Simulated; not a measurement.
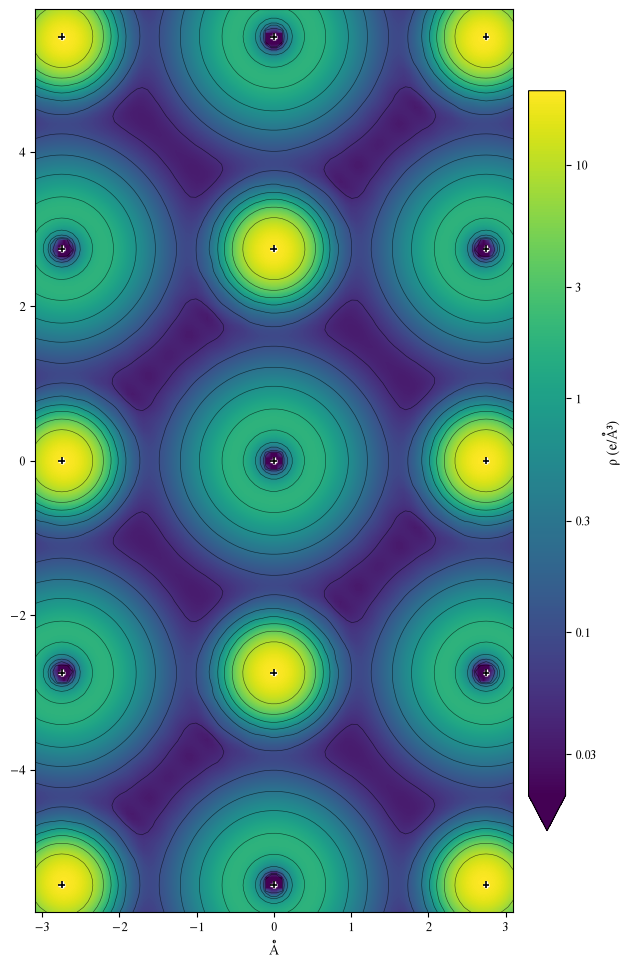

The valence pseudo-density on a plane through atoms (crosses mark nuclei in the plane).

All numbers below come from an electronic-structure code, DFT r2SCAN, scalar-relativistic, plane waves, PAW.

Candidates:
A. HfIr3, a = 3.94 Å, b = 3.94 Å, c = 3.94 Å, α = 90.00°, β = 90.00°, γ = 90.00°. Space group Pm-3m; computed without spin polarisation.
B. NaCl, a = 5.49 Å, b = 5.49 Å, c = 5.49 Å, α = 90.00°, β = 90.00°, γ = 90.00°. Space group Fm-3m; changed on purpose from its base cell (volume × 0.94).

Which system is this?

Candidate B: NaCl on the (010) plane of the conventional cell, which holds Na and Cl. Na–Cl (2.75 Å): ρ is about 0.16 e/Å³ halfway.

Cost: of two timed runs behind this (r2SCAN single point), the shorter took 2.9 s of wall time and the longer 1.8 min, on one thread of Arm Neoverse V1 or Arm Neoverse V2. Shared hosts; development build.
